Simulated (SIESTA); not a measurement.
# MnO: 7 runs along one coordinate

System: MnO (Fm-3m, 2 atoms in the cell).
Method: Kohn-Sham DFT of a periodic cell, PBE, PseudoDojo 0.4 standard, converted to PSML, spin-polarised (SIESTA 5.4.2).

The 7 runs differ only in the geometry, by an even scaling of the cell at fixed fractional positions. The structure derives from a Materials Project entry.

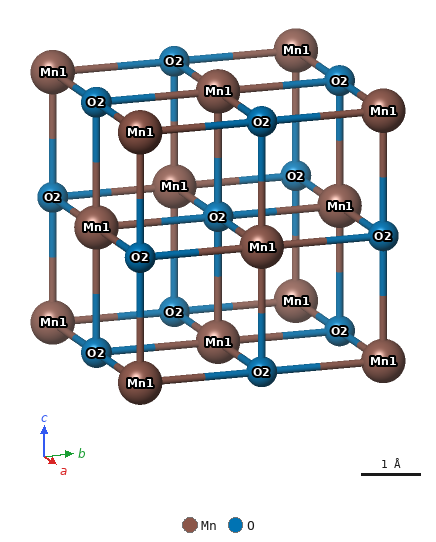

Figure 1. The structure of run 4 (ball-and-stick view of the cell 4 times as large as that of the calculation, set on its symmetry axes, seen slightly off an axis; atoms are numbered from 1 in the order of the input).

### Input of run 4
```
SystemName                      MnO
SystemLabel                     MnO
NumberOfSpecies                 2
NumberOfAtoms                   2
%block ChemicalSpeciesLabel
  1  25 Mn
  2   8 O
%endblock ChemicalSpeciesLabel
%include structure.fdf

%block kgrid.MonkhorstPack
   10   0   0  0.0
    0  10   0  0.0
    0   0  10  0.0
%endblock kgrid.MonkhorstPack
XC.Functional                   GGA
XC.Authors                      PBE
PAO.BasisSize                   DZP
PAO.EnergyShift                 0.002 Ry
Mesh.Cutoff                     800 Ry
Spin                            polarized
%block DM.InitSpin
    1   4.000
    2   0.000
%endblock DM.InitSpin
OccupationFunction              FD
ElectronicTemperature           0.05 eV
MaxSCFIterations                200
SCF.MustConverge                false
SCF.Mixer.Method                Pulay
SCF.Mixer.Weight                0.1
SCF.Mixer.History               10
SCF.DM.Tolerance                5.0e-05
SCF.H.Tolerance                 1.0e-03 eV
WriteForces                     true
Charge.Mulliken                 end
Charge.Hirshfeld                end
Charge.Voronoi                  end
SaveRho                         true
SaveElectrostaticPotential      true
```

### File structure.fdf of run 4
```
LatticeConstant                 1.0 Ang
%block LatticeVectors
     0.0000000000     2.2239077028     2.2239077028
     2.2239077028     0.0000000000     2.2239077028
     2.2239077028     2.2239077028     0.0000000000
%endblock LatticeVectors
AtomicCoordinatesFormat         Fractional
%block AtomicCoordinatesAndAtomicSpecies
     0.0000000000     0.0000000000     0.0000000000  1  Mn
     0.5000000000     0.5000000000     0.5000000000  2  O
%endblock AtomicCoordinatesAndAtomicSpecies
```

Command:
```bash
siesta < MnO.fdf > MnO.out 2>&1
```

Lattice vectors (Å) and fractional positions of run 4:
```
   0.000000    2.223908    2.223908
   2.223908    0.000000    2.223908
   2.223908    2.223908    0.000000
Mn  0.000000  0.000000  0.000000
O   0.500000  0.500000  0.500000
```

Run 5 has the same physical settings and fractional positions; its lattice vectors (Å) are:
```
   0.000000    2.238636    2.238636
   2.238636    0.000000    2.238636
   2.238636    2.238636    0.000000
```

### Results, with one run withheld

| run | volume per atom (Å³) | free energy per atom, from the lowest run given (meV) | pressure (GPa) |
| --- | --- | --- | --- |
| 1 | 10.339 | 24.53 | 9.95 |
| 2 | 10.559 | 12.36 | 7.68 |
| 3 | 10.779 | 4.00 | 4.40 |
| 4 | 10.999 | 0.00 | 1.59 |
| 5 | 11.219 | ? | ? |
| 6 | 11.439 | 1.76 | −2.88 |
| 7 | 11.659 | 7.21 | −4.94 |

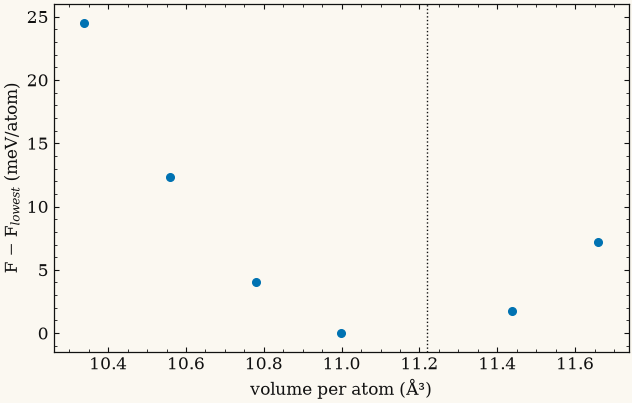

Figure 2. Free energy per atom of the runs given; the dotted line marks run 5.

What should run 5 give?

A cubic polynomial in V^(−2/3) (the Birch–Murnaghan form), fitted to the 6 runs given, misses them by at most 0.15 meV per atom. With x = V^(−2/3) − 0.20284 Å⁻², it reads F = 0.60913 + 1198.8 x + 2.3635e+05 x² − 2.2648e+05 x³ (meV per atom). At run 5 it gives −0.77 meV per atom, and the run itself gives −0.64. The slope of the fit gives a pressure −dF/dV of −0.70 GPa there, and the run prints −0.66 GPa. The fit has its minimum at 11.154 Å³ per atom, where V d²F/dV² gives 122 GPa: the bulk modulus at this level, since symmetry fixes the shape and the positions.

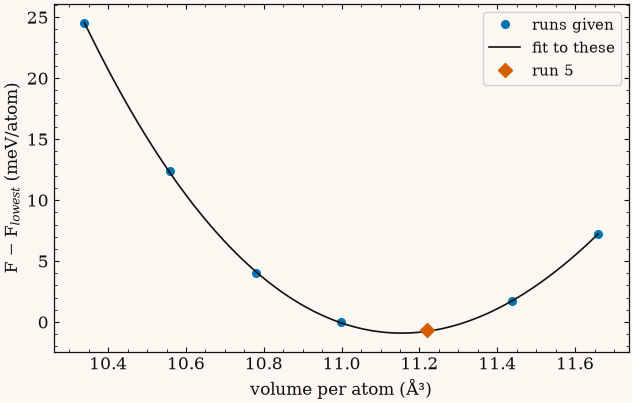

Figure 3. The fit and the withheld run.

### Some lines of the output (run 5)
```
[...]
outcell: Cell volume (Ang**3)        :     22.4378
stepf: Fermi-Dirac step function
siesta: Etot    =     -3409.905231
siesta: FreeEng =     -3409.915790
        iscf     Eharris(eV)        E_KS(eV)     FreeEng(eV)     dDmax    Ef(eV) dHmax(eV)
siesta: E_KS(eV) =            -3413.8266
siesta: E_KS - E_eggbox =     -3413.8266
siesta: Etot    =     -3413.826553
siesta: FreeEng =     -3413.832569
siesta:         Fermi =      -4.158072
siesta: Cell volume =         22.437809 Ang**3
    Orbital volume contribution        =           1.397380 eV
```

Notes: Points of doubt noted for this run: mulliken charges mean little with such far-reaching orbitals. With a small basis of atomic orbitals these values can differ much from converged plane-wave results.

Time and hardware: 7 timed runs behind this (PBE single point; inputs of 2 atoms) took 84 s to 1.9 min of wall time each (median 1.7 min), on one thread of Arm Neoverse V1. The hosts were shared, so the times are rough.
